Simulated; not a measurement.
Scan of the k-point mesh.
- system: Al3Ru2 (I4/mmm, 5 atoms in the cell)
- method: DFT PBEsol, scalar-relativistic, plane waves, PAW; cutoff 420 eV, Gaussian smearing of 0.1 eV
ΔE is the free energy less its value at the densest setting, 24×24×24.
Dashed lines or grey bands mark the tolerance: 1 meV/atom and 0.005 eV/Å.
On logarithmic panels, open markers lie below the reference value and filled ones above.
Values: 1×1×1, 4×4×4, 6×6×6, 8×8×8, 10×10×10, 12×12×12, 14×14×14, 16×16×16, 18×18×18, 20×20×20 and 24×24×24.

Q: How do the results converge (to 1 meV/atom, 0.005 eV/Å and 0.1 GPa)?

A: The free energy is within 1 meV/atom of the densest setting's value from 14×14×14 on. The agreement at 8×8×8 is by chance. It is off by 72 meV/atom at 1×1×1, 0.51 meV/atom at 8×8×8 and 1.4 meV/atom at 12×12×12. The largest force at the last setting but one, 20×20×20, is still more than 0.005 eV/Å from the densest setting's value, so the scan doesn't show it converged. The closer agreement at 10×10×10 is by chance. It is off by 1 eV/Å at 1×1×1, 0.037 eV/Å at 12×12×12 and 0.011 eV/Å at 20×20×20. The pressure is within 0.1 GPa of the densest setting's value from 6×6×6 on. It is 1.5 GPa at 1×1×1, −1.2 GPa at 4×4×4 and −1.0 GPa at 24×24×24. The system is metallic at this level.

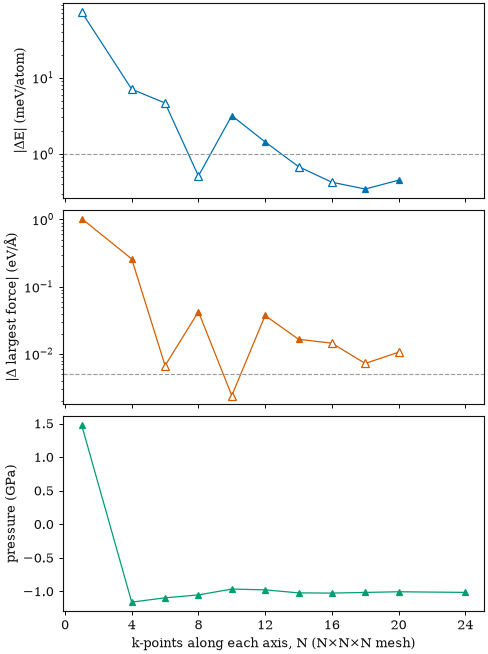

Run times: 11 timed runs behind this (PBEsol single point; inputs of 5 atoms) took 1.3 s to 2.3 min of wall time each (median 23 s), on one thread of AMD EPYC (Zen 3) or Arm Neoverse V1. Launch command: `dft run input.yaml --threads 1 --pin off --max-ram 2560MiB --backend cpu --events-out ev --progress --plain --runs-dir out`. The hosts were shared with other jobs. The program was a development build.
